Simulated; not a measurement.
# Two runs on CdCl2

System: CdCl2 (3 atoms in the cell).
Method of the first run: DFT PBE, scalar-relativistic, plane waves, PAW, no spin polarisation.

The structure derives from an entry of the Crystallography Open Database. Text and figures count atoms from 1; the logs count them from 0 in places.

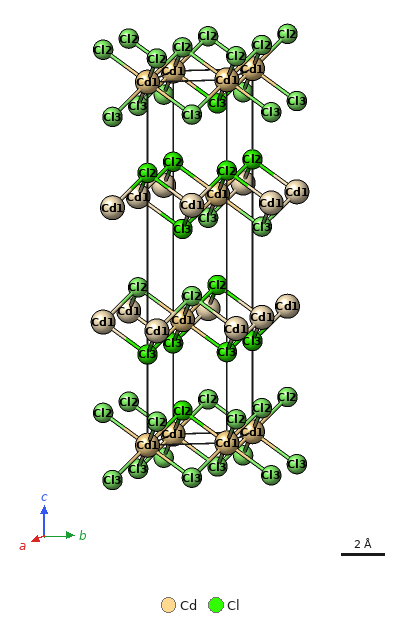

Fig. 1: The starting structure (ball-and-stick view of the cell 3 times as large as that of the calculation, set on its symmetry axes, seen slightly off an axis; neighbours outside the cell are drawn fainter; atoms are numbered from 1 in the order of the input). Near neighbours in the crystal (not all of them lie inside the picture): Cd has 6 Cl at 2.66 Å; Cl has 3 Cd at 2.66 Å.

**Input file, the first run**
```yaml
crystal:
  lattice:
    - [1.9267278752, 1.1123968574, 5.8192110649]
    - [-1.9267278752, 1.1123968574, 5.8192110649]
    - [0.0, -2.2247937148, 5.8192110649]
  atoms:
    - { symbol: Cd, position: [0.0, 0.0, 0.0] }
    - { symbol: Cl, position: [0.75, 0.75, 0.75] }
    - { symbol: Cl, position: [0.25, 0.25, 0.25] }
basis:
  ecutwfc: 420
kpoints:
  mp_grid: { grid: [6, 6, 6] }
hamiltonian:
  xc: pbe
scf:
  occupations: { method: gaussian, width: 0.02 }
output:
  forces: true
  stress: true
  eigenvalues: true
relax:
  adjacent_minimum: "off"
  f_tol: 0.01
  max_steps: 80
  cell: { stress_tol: 0.05 }
```

Launched with:
```bash
dft run input.yaml --threads 1 --pin off --max-ram 2560MiB --backend cpu --events-out ev --progress --plain --runs-dir out
```

Hardware: 1 thread of Arm Neoverse V2, 24 GiB of memory available, shared host.

**Output, shortened to warnings, some set-up lines, iterations and results (the first run)**
```
Basis set: ecut = 420 eV, 1465 PW (Γ), FFT grids on a1−a3, a2−a3, a3, exchange–correlation on 54×54×90 points (8 copies of the dense FFT grid, shifted against one another)
Symmetry: 12 space group operations
k-points: 32 of 216
Initial density: superposition of atomic densities (neutral atoms: chi_scale 0, normalization atom), corrected by the library's trained network
[...]
SCF iter   1: F=—  HF=-10416.717991 eV  |F-HF|=—  |Δ(HF+E_count)|=         —  Δρ=3.77e-4  dr2=5.37e-5  ethr=1.77e-3  ⟨swp⟩=6.1  Hψ=3111  notcnv=0
SCF iter   2: F=—  HF=-10416.718999 eV  |F-HF|=—  |Δ(HF+E_count)|=   1.01e-3  Δρ=2.51e-4  dr2=2.69e-5  ethr=1.58e-7  ⟨swp⟩=3.0  Hψ=1833  notcnv=0
SCF iter   3: F=—  HF=-10416.719014 eV  |F-HF|=—  |Δ(HF+E_count)|=   1.49e-5  Δρ=1.26e-4  dr2=4.85e-6  ethr=7.92e-8  ⟨swp⟩=2.0  Hψ=856  notcnv=0
SCF iter   4: F=—  HF=-10416.719026 eV  |F-HF|=—  |Δ(HF+E_count)|=   1.21e-5  Δρ=1.63e-5  dr2=2.49e-7  ethr=1.43e-8  ⟨swp⟩=2.0  Hψ=1088  notcnv=0
SCF iter   5: F=-10416.719026 eV  HF=-10416.719026 eV  |F-HF|=1.59e-8  |Δ(HF+E_count)|=   7.34e-8  Δρ=6.92e-6  dr2=4.35e-8  ethr=7.34e-10  ⟨swp⟩=2.1  Hψ=1014  notcnv=0
[... 95 lines ...]
SCF iter   3: F=—  HF=-10416.770534 eV  |F-HF|=—  |Δ(HF+E_count)|=   2.29e-6  Δρ=7.65e-6  dr2=8.40e-9  ethr=4.52e-10  ⟨swp⟩=2.1  Hψ=962  notcnv=0
SCF iter   4: F=—  HF=-10416.770534 eV  |F-HF|=—  |Δ(HF+E_count)|=   1.17e-7  Δρ=5.52e-7  dr2=8.84e-11  ethr=2.47e-11  ⟨swp⟩=2.0  Hψ=1151  notcnv=0
SCF iter   5: F=-10416.770534 eV  HF=-10416.770534 eV  |F-HF|=5.46e-12  |Δ(HF+E_count)|=  1.47e-10  Δρ=1.03e-7  dr2=8.00e-12  ethr=1.00e-12  ⟨swp⟩=6.0  Hψ=2990  notcnv=0
SCF 13 converged in 5 iterations: F = -10416.770534 eV  dr2 = 8.00e-12
relax step  13: F+E_penalty+E_count = -10416.77053387 eV  Δ(F+E_penalty+E_count) = -3.879e-4 eV  max|allowed force component| = 3.453e-4 eV/Å  Δτ_max = 0.0000 Å  P = -0.003 …
basis re-selected at this cell: Δ(F+E_penalty+E_count) = -3.879e-4 eV, ΔP = -0.003 GPa vs the last step (what re-selecting the basis moved, of the pressure what is left beyond the Pulay correction that the steps carried, after the strain that the cell walked since its last selection, with what the …
SCF converged after 5 iterations
Free energy (F): -10416.770534 eV
Harris-Foulkes:  -10416.770534 eV  (|F-HF|=5.46e-12)
Internal energy: -10416.770534 eV  (E = F + TS)
E sigma→0 (E₀):  -10416.770534 eV
Fermi energy:    3.635010 eV
--- Per-component energies (eV) ---
  E_band       = -631.720707
  E_kinetic    = 825.490141
  E_local      = -5879.973523  (includes V_loc(G=0)·N_el)
  E_nonlocal   = 92.460265
  E_hartree    = 2665.419250
  E_xc         = -389.527689
  E_vxc        = -463.690752  (∫ρ·V_xc dr)
  E_paw        = -5403.686171  (= ΣΔE_a)
  E_vpaw       = -536.845554  (= ΣTr[D̂ρ^β])
  E_aug_tail   = 0.000192  (compensation charges beyond the density's cutoff)
  E_ewald      = -2326.953000
  E_smearing   = -0.000000  (= −TS)
  E_closure    = -0.000000  (closes the sum)
  Σ components = -10416.770534   (vs F -10416.770534, Δ=0.00e0)
--- Forces (eV/Å), atoms counted from 1 ---
  atom   1  Cd    -0.00000000     0.00000000     0.00000000
  atom   2  Cl    -0.00000000    -0.00000000    -0.00034534
  atom   3  Cl     0.00000000     0.00000000     0.00034534
  max |Σ_I F_I| component: 9.21e-31 eV/Å
--- Stress (GPa, compression-positive) ---
       -0.002581       0.000000       0.000000
        0.000000      -0.002581       0.000000
        0.000000       0.000000      -0.005145
  P = ⅓ Tr σ = -0.0034 GPa (-0.034 kbar)
--- Relaxed structure (11 steps of the walk, 11 accepted, 2 SCFs on fresh bases) ---
  F+E_penalty+E_count = -10416.77053387 eV   max|allowed force component| = 3.453e-4 eV/Å   (the final SCF, on the basis selected at the relaxed cell)
  cell:  # Å, volume = 89.2451 Å³
    - [1.953798761203737, 1.128026240723335, 6.748917371220267]
    - [-1.953798761203737, 1.128026240723335, 6.748917371220267]
    - [3.3827195437213033e-32, -2.25605248144667, 6.748917371220267]
  atoms:
    - { symbol: Cd, position: [4.140317534814551e-21, 4.140317534813161e-21, 4.140317534814426e-21] }
    - { symbol: Cl, position: [0.7375346208964884, 0.7375346208964884, 0.7375346208964884] }
[...]
```

The second run used a changed input.

**The two runs side by side**

| quantity | the first run | the second run |
| --- | --- | --- |
| outcome | converged | converged |
| free energy per atom (eV) | −3472.2568 | −3472.4792 |
| gap on the mesh (eV) | 3.65 | 3.45 |
| pressure (GPa) | 0.00 | 0.00 |
| volume per atom (Å³) | 29.75 | 25.13 |
| largest force (eV/Å) | 0.000 | 0.001 |
| SCF iterations | 79 | 24 |
| irreducible k-points | 32 | 32 |
| wall time (shared host) | 31 s | 8.9 s |

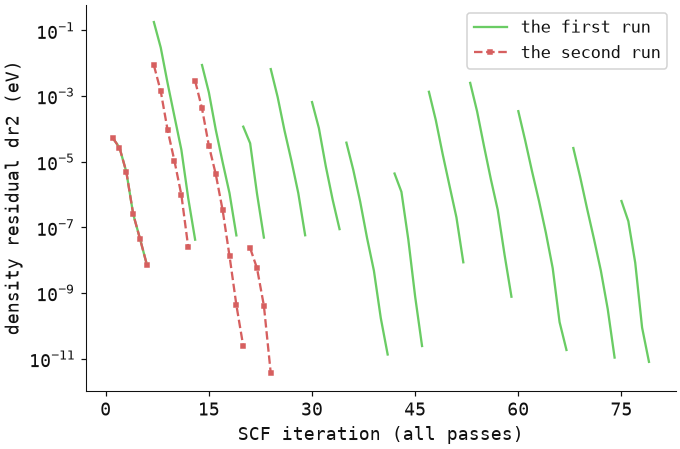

Fig. 2: Convergence of the two runs: density residual dr2 against the SCF iteration. A break in a curve parts two SCF passes. The first run takes 79 iterations in all, and the second run takes 24.

Which change of the input explains these differences?

The change (lines with − go, lines with + come):
```diff
+  dispersion: d3bj
```

The total energies belong to different models, so their difference says nothing on which is more stable or more accurate. The gap on the mesh goes from 3.65 to 3.45 eV. The volume per atom goes from 29.75 to 25.13 Å³. The SCF takes 24 iterations over all geometry steps against 79. On the same kind of shared host the second run took about 0.29 times as long.

**Output, shortened to warnings, some set-up lines, iterations and results (the second run)**
```
Basis set: ecut = 420 eV, 1465 PW (Γ), FFT grids on a1−a3, a2−a3, a3, exchange–correlation on 54×54×90 points (8 copies of the dense FFT grid, shifted against one another)
Symmetry: 12 space group operations
k-points: 32 of 216
Initial density: superposition of atomic densities (neutral atoms: chi_scale 0, normalization atom), corrected by the library's trained network
[...]
SCF iter   1: F=—  HF=-10417.434992 eV  |F-HF|=—  |Δ(HF+E_count)|=         —  Δρ=3.77e-4  dr2=5.37e-5  ethr=1.77e-3  ⟨swp⟩=6.1  Hψ=3111  notcnv=0
SCF iter   2: F=—  HF=-10417.436001 eV  |F-HF|=—  |Δ(HF+E_count)|=   1.01e-3  Δρ=2.51e-4  dr2=2.69e-5  ethr=1.58e-7  ⟨swp⟩=3.0  Hψ=1833  notcnv=0
SCF iter   3: F=—  HF=-10417.436016 eV  |F-HF|=—  |Δ(HF+E_count)|=   1.49e-5  Δρ=1.26e-4  dr2=4.85e-6  ethr=7.92e-8  ⟨swp⟩=2.0  Hψ=856  notcnv=0
SCF iter   4: F=—  HF=-10417.436028 eV  |F-HF|=—  |Δ(HF+E_count)|=   1.21e-5  Δρ=1.63e-5  dr2=2.49e-7  ethr=1.43e-8  ⟨swp⟩=2.0  Hψ=1088  notcnv=0
SCF iter   5: F=-10417.436028 eV  HF=-10417.436028 eV  |F-HF|=1.59e-8  |Δ(HF+E_count)|=   7.34e-8  Δρ=6.92e-6  dr2=4.35e-8  ethr=7.34e-10  ⟨swp⟩=2.1  Hψ=1014  notcnv=0
[... 22 lines ...]
SCF iter   2: F=—  HF=-10417.437574 eV  |F-HF|=—  |Δ(HF+E_count)|=   1.04e-5  Δρ=7.06e-6  dr2=5.68e-9  ethr=6.87e-11  ⟨swp⟩=2.3  Hψ=1225  notcnv=0
SCF iter   3: F=—  HF=-10417.437574 eV  |F-HF|=—  |Δ(HF+E_count)|=   4.02e-7  Δρ=1.90e-6  dr2=4.11e-10  ethr=1.67e-11  ⟨swp⟩=2.7  Hψ=1086  notcnv=0
SCF iter   4: F=-10417.437574 eV  HF=-10417.437574 eV  |F-HF|=1.64e-11  |Δ(HF+E_count)|=   2.45e-8  Δρ=1.20e-7  dr2=3.58e-12  ethr=1.00e-12  ⟨swp⟩=4.7  Hψ=3288  notcnv=0
SCF 4 converged in 4 iterations: F = -10417.437574 eV  dr2 = 3.58e-12
relax step   4: F+E_penalty+E_count = -10417.43757416 eV  Δ(F+E_penalty+E_count) = -8.578e-5 eV  max|allowed force component| = 1.181e-3 eV/Å  Δτ_max = 0.0000 Å  P = -0.004 …
basis re-selected at this cell: Δ(F+E_penalty+E_count) = -8.578e-5 eV, ΔP = -0.000 GPa vs the last step (what re-selecting the basis moved, of the pressure what is left beyond the Pulay correction that the steps carried, after the strain that the cell walked since its last selection, with what the …
SCF converged after 4 iterations
Free energy (F): -10417.437574 eV
Harris-Foulkes:  -10417.437574 eV  (|F-HF|=1.64e-11)
Internal energy: -10417.437574 eV  (E = F + TS)
E sigma→0 (E₀):  -10417.437574 eV
Fermi energy:    5.521587 eV
--- Per-component energies (eV) ---
  E_band       = -570.891010
  E_kinetic    = 826.569927
  E_local      = -5024.488283  (includes V_loc(G=0)·N_el)
  E_nonlocal   = 92.522577
  E_hartree    = 2267.842015
  E_xc         = -390.045386
  E_vxc        = -464.412530  (∫ρ·V_xc dr)
  E_paw        = -5403.663726  (= ΣΔE_a)
  E_vpaw       = -536.766987  (= ΣTr[D̂ρ^β])
  E_aug_tail   = 0.000194  (compensation charges beyond the density's cutoff)
  E_ewald      = -2785.463652
  E_disp       = -0.711240  (pairwise vdW)
  E_smearing   = -0.000000  (= −TS)
  E_closure    = 0.000000  (closes the sum)
  Σ components = -10417.437574   (vs F -10417.437574, Δ=0.00e0)
--- Forces (eV/Å), atoms counted from 1 ---
  atom   1  Cd     0.00000000     0.00000000     0.00000000
  atom   2  Cl     0.00000000     0.00000000     0.00118098
  atom   3  Cl     0.00000000    -0.00000000    -0.00118098
  max |Σ_I F_I| component: 6.57e-31 eV/Å
--- Stress (GPa, compression-positive) ---
       -0.026295       0.000000      -0.000000
        0.000000      -0.026295       0.000000
       -0.000000       0.000000       0.040976
  P = ⅓ Tr σ = -0.0039 GPa (-0.039 kbar)
--- Relaxed structure (3 steps of the walk, 2 accepted, 1 SCFs on fresh bases) ---
  F+E_penalty+E_count = -10417.43757416 eV   max|allowed force component| = 1.181e-3 eV/Å   (the final SCF, on the basis selected at the relaxed cell)
  cell:  # Å, volume = 75.3834 Å³
    - [1.9297269746838746, 1.1141283882962172, 5.843774972870311]
    - [-1.9297269746838746, 1.1141283882962172, 5.843774972870311]
    - [1.2880383407163911e-33, -2.2282567765924344, 5.843774972870311]
  atoms:
    - { symbol: Cd, position: [2.033456285174308e-35, -2.0794230437384053e-35, -2.2983379282048726e-37] }
[...]
```
